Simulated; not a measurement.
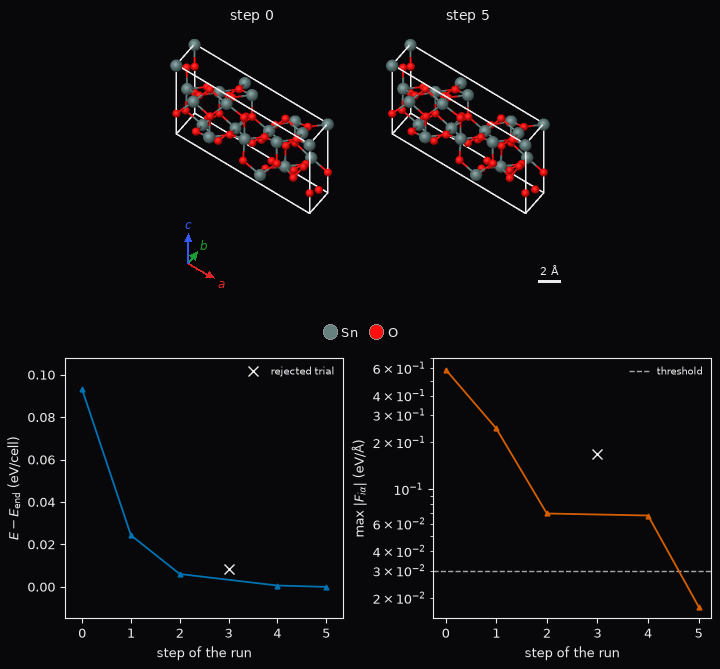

First and last geometry of a relaxation of a defect cell of composition Sn$_{8}$O$_{17}$ (cell charge −2), with the history of the run. Style: ball-and-stick. Shown: the conventional cell (2 times the calculation's cell), slightly off an axis. Lengths and directions refer to the drawn axes.

Method: DFT PBE, scalar-relativistic, plane waves, PAW.

Input
```yaml
crystal:
  lattice:
    - [-4.8271899931, 4.8271899931, 0.0]
    - [-4.8271899931, -4.8271899931, 0.0]
    - [4.8271899931, 0.0, 6.4763047095]
  atoms:
    - { symbol: Sn, position: [0.6221955115, 0.1330210129, 0.245606651] }
    - { symbol: Sn, position: [0.8804833335, 0.3909418625, 0.7464668011] }
    - { symbol: Sn, position: [0.1070705588, 0.6333379343, 0.2457166457] }
    - { symbol: Sn, position: [0.3794984786, 0.87542236, 0.7448866867] }
    - { symbol: Sn, position: [0.5060580864, 0.494416483, -0.0206569422] }
    - { symbol: Sn, position: [0.772066556, 0.7719528958, 0.5119968064] }
    - { symbol: Sn, position: [-0.0033570496, 1.0138292176, 3.44025e-05] }
    - { symbol: Sn, position: [0.2422295778, 0.2525799554, 0.4913383445] }
    - { symbol: O, position: [0.9281097944, 0.1329091872, 0.2456480066] }
    - { symbol: O, position: [0.1826170194, 0.3906408875, 0.7426816537] }
    - { symbol: O, position: [0.3765954468, 0.5122532774, 0.1713137677] }
    - { symbol: O, position: [0.6856377989, 0.8756587327, 0.7487621504] }
    - { symbol: O, position: [0.3156950672, 0.1296366391, 0.2470651889] }
    - { symbol: O, position: [0.5647145261, 0.3782510866, 0.7306870191] }
    - { symbol: O, position: [0.8049896389, 0.633656658, 0.2457675271] }
    - { symbol: O, position: [0.0795307536, 0.8883043023, 0.7605711945] }
    - { symbol: O, position: [0.5122241054, 0.1893617209, -0.012052196] }
    - { symbol: O, position: [0.7503255141, 0.4572418588, 0.4937065906] }
    - { symbol: O, position: [0.0018595883, 0.7065208089, -0.0016763493] }
    - { symbol: O, position: [0.2194487932, 0.9532376939, 0.5016712375] }
    - { symbol: O, position: [0.5036525746, 0.8112517547, -0.0009115014] }
    - { symbol: O, position: [0.7697612207, 0.076995458, 0.5034276766] }
    - { symbol: O, position: [-0.0363758766, 0.3133694205, -0.0100732183] }
    - { symbol: O, position: [0.2418893813, 0.5617850137, 0.4908260446] }
    - { symbol: O, position: [0.4559537162, 0.7578621853, 0.3238411133] }
  host:
    lattice:
      - [4.8271899931, 0.0, 0.0]
      - [0.0, 4.8271899931, 0.0]
      - [0.0, 0.0, 3.2381523548]
    atoms:
      - { symbol: Sn, position: [0.5, 0.5, 0.5] }
      - { symbol: Sn, position: [0.0, 0.0, 0.0] }
      - { symbol: O, position: [0.1934234795, 0.8065765205, 0.5] }
      - { symbol: O, position: [0.8065765205, 0.1934234795, 0.5] }
      - { symbol: O, position: [0.3065765205, 0.3065765205, 0.0] }
      - { symbol: O, position: [0.6934234795, 0.6934234795, 0.0] }
total_charge: -2
basis:
  ecutwfc: 420
  xc_grid: 2
kpoints:
  mp_grid: { grid: [3, 3, 3], shift: [0.0, 0.0, 0.0] }
hamiltonian:
  xc: pbe
scf:
  occupations: { method: gaussian, width: 0.02 }
output:
  forces: true
  stress: false
  eigenvalues: true
  charged_corrections:
    defect_position: [0.3125, 0.8125, 0.125]
    epsilon: [[14.0244, 0.0, 0.0], [0.0, 14.0244, 0.0], [0.0, 0.0, 10.8933]]
  write_density: true
  write_potential: true
  elf: true
  volumetric_format: npy
relax:
  adjacent_minimum: "off"
  f_tol: 0.03
  max_steps: 40
```

Launched with:
```bash
dft run input.yaml --threads 8 --pin off --max-ram 16384MiB --backend cpu --events-out ev --progress --plain --runs-dir out
```

> Did the run converge, and what did it change?

It converged. O25 moves most: 0.057 Å along [2 −1 0]. Largest moves by element: O 0.057 Å, Sn 0.030 Å. The cell doesn't change. Near-neighbour distances that change, for instance: Sn6–O25 2.020 → 2.092 Å, Sn1–O21 2.094 → 2.145 Å, Sn1–O17 2.097 → 2.142 Å, Sn5–O11 2.049 → 2.093 Å. Among the angles between lasting bonds that change: Sn4–O16–Sn7 134.5° → 137.0°, O17–Sn4–O21 78.3° → 80.6°, O18–Sn1–O21 178.4° → 176.1°. Over 4 accepted moves (5 points after the start) the energy falls by 93.2 meV per cell of the calculation. Largest force component: 0.59 eV/Å at the start, 0.018 eV/Å at the end. The line search rejected the trial step at point 3 of the run, counted from 0. Cost: 71 s on 8 threads of Arm Neoverse V2, on a shared host, peak memory 1.9 GiB.

```csv
step,"E − E(0), meV/atom","largest force component, eV/Å",note
0,0.00,0.5885,
1,-2.75,0.2461,
2,-3.48,0.0699,
3,-3.39,0.1697,rejected
4,-3.70,0.0679,
5,-3.73,0.0176,
```

Limits of the set-up: the periodic images lie only 6.8 Å apart, so the values are limited by the cell's size; the cell is charged, on a uniform background, and energies carry no finite-size correction.
